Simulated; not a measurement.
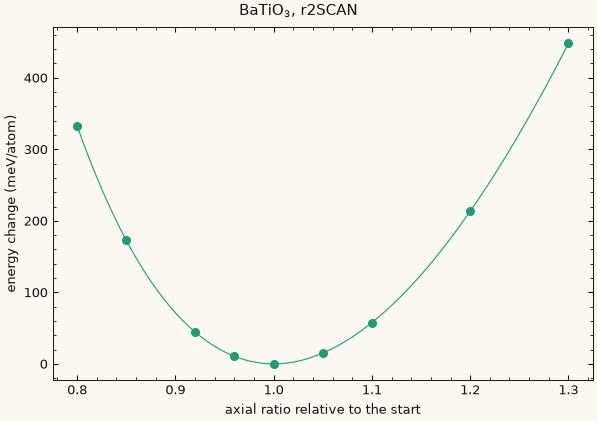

Plotted: energy change against relative axial ratio for BaTiO₃, space group Amm2 (No. 38).

Structure:
```xyz
5
Lattice="3.9951 0.0000 0.0000 0.0000 2.8425 2.8480 0.0000 -2.8425 2.8480" Properties=species:S:1:pos:R:3 pbc="T T T"
Ba    0.0000    0.0000    0.0251
Ti    1.9976    0.0000    2.9253
O     0.0000    0.0000    2.8179
O     1.9976   -1.4004    4.2251
O     1.9976    1.4004    4.2251
```

How it was computed, with an electronic-structure code: deformation of a crystal at fixed volume, lengths along the axis scaled against those across it, fractional coordinates fixed, by plane-wave density functional theory with PAW datasets, free energies less that of the undisturbed cell, pressure positive in compression; scalar-relativistic. Level: r2SCAN+U, no spin polarisation.

wave cutoff 500 eV; k mesh 6×6×6; occupations Gaussian; smearing width 0.05 eV; k shift (0, 0, 0) (mesh steps); start relaxed; path axial; axis direction (0, 0, 1) (Cartesian unit vector).

From this curve and the settings, what does the calculation give for the pressure and gap on the k mesh at the same points?

The pressure goes from 5.577 GPa at relative axial ratio 0.80 to 7.432 GPa at 1.30, not monotonically, with a low of −0.003 GPa at 1.00. The gap on the k mesh stays open and runs from 1.431 eV at relative axial ratio 0.80 to 1.316 eV at 1.30, with its largest value, 2.825 eV, at 1.00.

```json
{"axial ratio relative to the start": "0.80", "pressure (GPa)": "5.577", "gap on the k mesh (eV)": "1.431"}
{"axial ratio relative to the start": "0.85", "pressure (GPa)": "2.712", "gap on the k mesh (eV)": "1.998"}
{"axial ratio relative to the start": "0.92", "pressure (GPa)": "0.571", "gap on the k mesh (eV)": "2.581"}
{"axial ratio relative to the start": "0.96", "pressure (GPa)": "0.079", "gap on the k mesh (eV)": "2.773"}
{"axial ratio relative to the start": "1.00", "pressure (GPa)": "-0.003", "gap on the k mesh (eV)": "2.825"}
{"axial ratio relative to the start": "1.05", "pressure (GPa)": "0.367", "gap on the k mesh (eV)": "2.686"}
{"axial ratio relative to the start": "1.10", "pressure (GPa)": "1.167", "gap on the k mesh (eV)": "2.519"}
{"axial ratio relative to the start": "1.20", "pressure (GPa)": "3.775", "gap on the k mesh (eV)": "2.021"}
{"axial ratio relative to the start": "1.30", "pressure (GPa)": "7.432", "gap on the k mesh (eV)": "1.316"}
```

Keep in mind: the atomic fractions, and in a volume scan the shape, are frozen while scaling, which makes layered, chain and framework solids too stiff.

Timing: 9 of the runs behind this (r2SCAN+U single point; inputs of 5 atoms) took 54 to 64 s of wall time each (median 56 s), on one thread of Intel Xeon at 2.5 GHz (Skylake/Cascade Lake). Launch command: `dft run input.yaml --threads 1 --pin off --max-ram 2560MiB --backend cpu --events-out ev --progress --plain --runs-dir out`. The hosts were shared, so the times are rough. The program was a development build.
